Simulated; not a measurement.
# Calculations on Ti$_{3}$C$_{2}$

### Relaxation

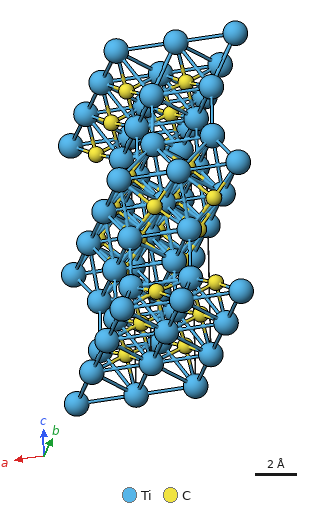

A crystal of Ti$_{3}$C$_{2}$ (set up in C2/c), before the relaxation. A ball-and-stick model of the cell of the calculation, repeated 2 × 3 × 1 with one cell outlined, seen from a free direction.

Case: shear of c along a, cell held, atoms relaxed: +2.0 %.

All numbers below come from DFT PBE, scalar-relativistic, plane waves, PAW.

Input file:
```yaml
crystal:
  lattice:
    - [3.0724398704, 0.0, 0.0]
    - [-1.5362199352, 2.6608109793, 0.0]
    - [0.3030555836, 0.0, 15.1527791794]
  atoms:
    - { symbol: Ti, position: [0.3333333333, 0.6666666667, 0.8444374327] }
    - { symbol: Ti, position: [0.6666666667, 0.3333333333, 0.3444374327] }
    - { symbol: Ti, position: [0.6666666667, 0.3333333333, 0.1555625673] }
    - { symbol: Ti, position: [0.3333333333, 0.6666666667, 0.6555625673] }
    - { symbol: Ti, position: [0.0, 0.0, 0.0] }
    - { symbol: Ti, position: [0.0, 0.0, 0.5] }
    - { symbol: C, position: [0.6666666667, 0.3333333333, 0.9143740178] }
    - { symbol: C, position: [0.3333333333, 0.6666666667, 0.4143740178] }
    - { symbol: C, position: [0.6666666667, 0.3333333333, 0.5856259822] }
    - { symbol: C, position: [0.3333333333, 0.6666666667, 0.0856259822] }
basis:
  ecutwfc: 420
kpoints:
  mp_grid: { grid: [12, 12, 4] }
hamiltonian:
  xc: pbe
scf:
  occupations: { method: gaussian, width: 0.1 }
output:
  forces: true
  stress: true
  eigenvalues: true
relax:
  adjacent_minimum: "off"
  f_tol: 0.008
  max_steps: 40
```

Launched with:
```bash
dft run input.yaml --threads 2 --pin off --max-ram 5120MiB --backend cpu --events-out ev --progress --plain --runs-dir out
```

Predict the outcome.

Over 4 geometry steps the energy falls by 27.2 meV per cell of the calculation. Largest force component: 0.25 eV/Å at the start, 0.00019 eV/Å at the end. The largest moves, 0.057 Å, are those of Ti1, Ti2, Ti3 and Ti4. Ti3 goes along −a. By element the largest moves are Ti 0.057 Å, C 0.030 Å. The cell stays as it was. Among the contacts that change: Ti1–Ti5 2.926 → 2.956 Å, Ti1–Ti5 (another image) 2.975 → 2.946 Å, Ti5–C10 2.180 → 2.201 Å, Ti5–C10 (another image) 2.216 → 2.195 Å. The space group stays C2/c (No. 15). The run took 5.1 min on 2 threads of Intel(R) Xeon(R) Processor @ 2.50GHz (Skylake/Cascade Lake), on a shared host, peak memory 1 GiB.

After the run, drawn alike:

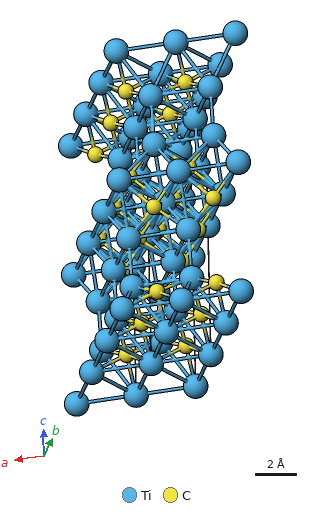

### Relaxation

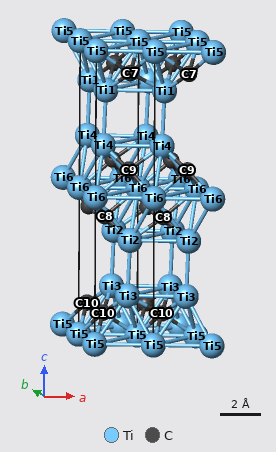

Solid Ti3C2 (set up in C2/c), before the relaxation. The picture is a ball-and-stick view of the cell of the calculation, repeated 2 × 2 × 1 with one cell outlined, seen slightly off an axis.

Case: shear of c along a, cell held, atoms relaxed: +4.0 %.

Computed with DFT PBE, scalar-relativistic, plane waves, PAW.

Input
```yaml
crystal:
  lattice:
    - [3.0724398704, 0.0, 0.0]
    - [-1.5362199352, 2.6608109793, 0.0]
    - [0.6061111672, 0.0, 15.1527791794]
  atoms:
    - { symbol: Ti, position: [0.351811361, 0.6666583316, 0.8443797823] }
    - { symbol: Ti, position: [0.6851530294, 0.3333416684, 0.3443797823] }
    - { symbol: Ti, position: [0.648188639, 0.3333416684, 0.1556202177] }
    - { symbol: Ti, position: [0.3148469706, 0.6666583316, 0.6556202177] }
    - { symbol: Ti, position: [0.0, 0.0, 0.0] }
    - { symbol: Ti, position: [0.0, 0.0, 0.5] }
    - { symbol: C, position: [0.6765288417, 0.3333715275, 0.9143484935] }
    - { symbol: C, position: [0.3431573142, 0.6666284725, 0.4143484935] }
    - { symbol: C, position: [0.6568426858, 0.3333715275, 0.5856515065] }
    - { symbol: C, position: [0.3234711583, 0.6666284725, 0.0856515065] }
basis:
  ecutwfc: 420
kpoints:
  mp_grid: { grid: [12, 12, 4] }
hamiltonian:
  xc: pbe
scf:
  occupations: { method: gaussian, width: 0.1 }
output:
  forces: true
  stress: true
  eigenvalues: true
relax:
  adjacent_minimum: "off"
  f_tol: 0.008
  max_steps: 40
```

Run as
```bash
dft run input.yaml --threads 2 --pin off --max-ram 5120MiB --backend cpu --events-out ev --progress --plain --runs-dir out
```

Q: What does the optimiser find from here?

A: The largest moves, 0.056 Å, are those of Ti1, Ti2, Ti3 and Ti4. Ti1 goes along +a. By element the largest moves are Ti 0.056 Å, C 0.030 Å. The cell stays as it was. Some distances before and after: Ti1–Ti5 2.931 → 2.962 Å, Ti1–Ti5 (another image) 2.971 → 2.943 Å, Ti5–C10 2.183 → 2.204 Å, Ti5–C10 (another image) 2.213 → 2.193 Å. The space group stays C2/c (No. 15). After 4 geometry steps the energy has fallen by 2.7 meV per atom. Largest force component: 0.25 eV/Å at the start, 0.00021 eV/Å at the end.

The end point in the same view:

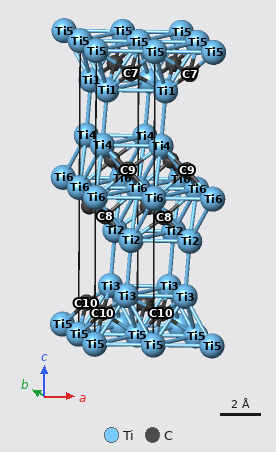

### Series

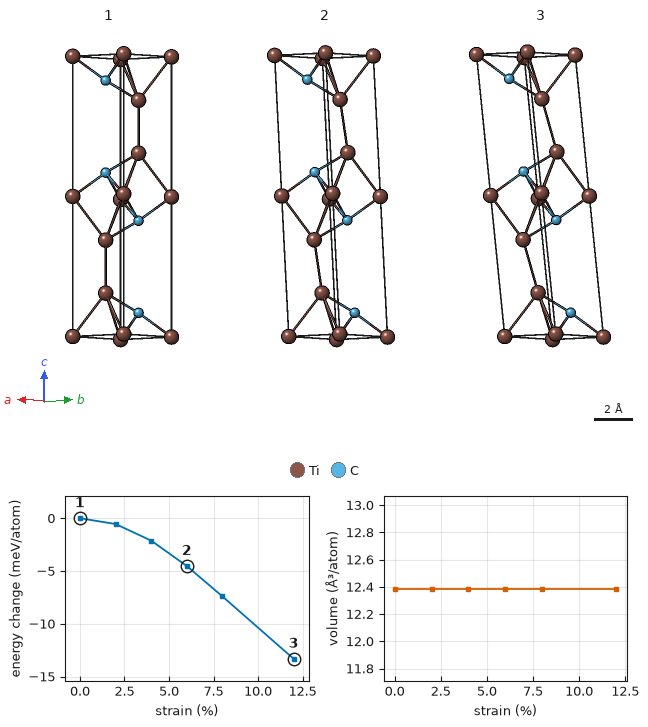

Members of a series of calculations on solid Ti3C2 (set up in P6_3/mmc), marked on the first curve. The picture is a ball-and-stick view of the cell of the calculation, seen from a free direction.

Method: DFT PBE, scalar-relativistic, plane waves, PAW. Settings: plane-wave cutoff 420 eV; k-point mesh 12 × 12 × 4; occupations gaussian; smearing width 0.1 eV; no spin polarisation.

Question: Which kind of strain is it, and how does the structure respond?

Answer: Shear of c along a, cell held, atoms relaxed. 1 (strain 0.0 %): energy change 0.0 meV/atom, volume 12.39 Å³ per atom. 2 (strain 6.0 %): energy change −4.5 meV/atom, volume 12.39 Å³ per atom. 3 (strain 12.0 %): energy change −13.3 meV/atom, volume 12.39 Å³ per atom. The rest compares 1 with 3. The drawn cell changes at constant volume: a = b unchanged at 3.072 Å, c 15.153 → 15.261 Å (+0.7 %), α 90.0° → 93.4°, β 90.0° → 83.2°. Among the bonded contacts that change: Ti–Ti 2.862 → 2.978 Å, Ti–Ti 2.950 → 2.954 to 2.982 Å, C–Ti 2.066 → 2.060 to 2.083 Å.
